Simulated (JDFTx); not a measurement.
## A series of single points on Pb

System: Pb (1 atom in the cell).
Method: Kohn-Sham DFT of a periodic cell, PBEsol, PseudoDojo-SR-PBEsol-0.4.1-standard, no spin polarisation (JDFTx 1.7.0 (patched build)).

The 7 runs differ only in the geometry, by an even scaling of the cell at fixed fractional positions. The structure derives from a Materials Project entry.

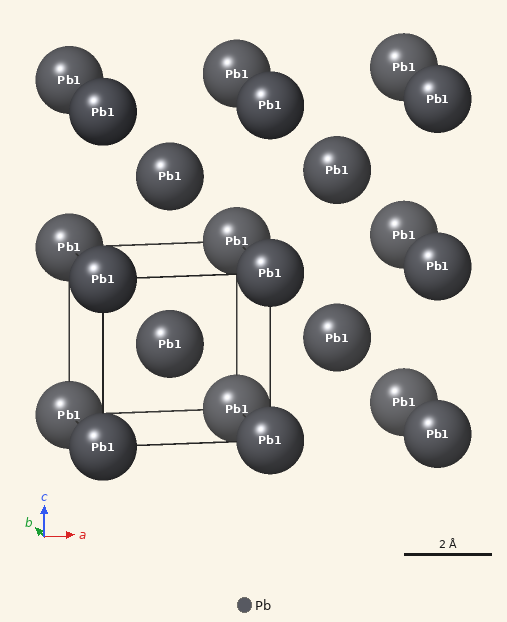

Figure 1. The structure of run 4 (spheres-only view of the cell 2 times as large as that of the calculation, set on its symmetry axes, repeated 2 × 1 × 2, seen slightly off an axis; atoms are numbered from 1 in the order of the input). An atom can appear more than once, as a periodic image.

## Input of run 4
```
lattice \
   -3.7410144011     3.7410144011     3.7410144011 \
    3.7410144011    -3.7410144011     3.7410144011 \
    3.7410144011     3.7410144011    -3.7410144011
coords-type Lattice
ion Pb     0.0000000000     0.0000000000     0.0000000000 1

ion-species pseudo/Pb.upf
elec-cutoff 28
elec-ex-corr gga-PBEsol
kpoint-folding 9 9 9
elec-smearing Fermi 0.0018374661
elec-n-bands 13
electronic-SCF nIterations 100 energyDiffThreshold 1e-09
electronic-minimize nIterations 30 energyDiffThreshold 1e-7
forces-output-coords Cartesian

dump-name run.$VAR
dump End Ecomponents EigStats BandEigs Kpoints Forces Stress
```

Command:
```bash
jdftx -c 1 -i Pb.in -o Pb.out
```

Run 6 differs from it as follows:
```diff
-   -3.7410144011     3.7410144011     3.7410144011 \
-    3.7410144011    -3.7410144011     3.7410144011 \
-    3.7410144011     3.7410144011    -3.7410144011
+   -3.7902439203     3.7902439203     3.7902439203 \
+    3.7902439203    -3.7902439203     3.7902439203 \
+    3.7902439203     3.7902439203    -3.7902439203
```

## Results, with one run withheld

```tsv
run	volume per atom (Å³)	free energy per atom, from the lowest run given (meV)	pressure (GPa)
1	29.172	1.31	0.87
2	29.792	0.00	−0.19
3	30.413	2.56	−1.11
4	31.034	8.47	−1.92
5	31.654	17.27	−2.62
6	32.275	?	?
7	32.896	42.07	−3.74
```

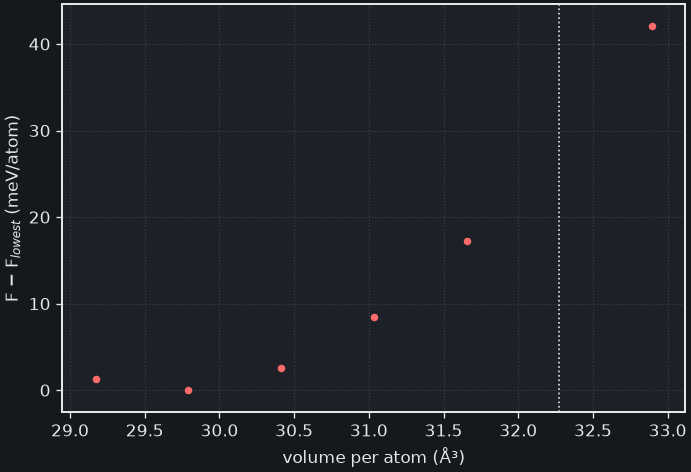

Figure 2. Free energy per atom of the runs given; the dotted line marks run 6.

Estimate the energy of run 6 from the others.

A cubic polynomial in V^(−2/3) (the Birch–Murnaghan form), fitted to the 6 runs given, misses them by under 0.01 meV per atom. With x = V^(−2/3) − 0.10180 Å⁻², it reads F = 5.7554 − 4566.6 x + 8.7528e+05 x² + 8.1189e+06 x³ (meV per atom). At run 6 it gives 28.59 meV per atom, and the run itself gives 28.59. The slope of the fit gives a pressure −dF/dV of −3.21 GPa there, and the run prints −3.21 GPa. The fit has its minimum at 29.679 Å³ per atom, where V d²F/dV² gives 48.9 GPa: the bulk modulus at this level, since symmetry fixes the shape and the positions.

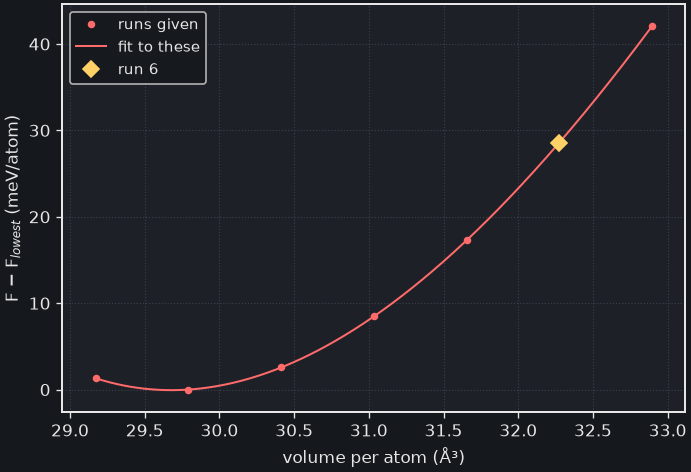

Figure 3. The fit and the withheld run.

## Some lines of the output (run 6)
```
[...]
unit cell volume = 217.802
     Etot =      -60.3611314005846324
        F =      -60.3614200747547685
	HOMO-LUMO gap: +0.004565
	Optical gap  : +0.044594 at state 31 ( [ +0.333333 +0.333333 -0.333333 ] spin 0 )
```

Notes: Spin–orbit coupling is left out, which matters for Pb.

Timing: 7 timed runs behind this (PBEsol equation of state) needed 11 to 12 s of wall time each (median 11 s), on one thread of Arm Neoverse V2. The hosts were shared, so the times are rough.
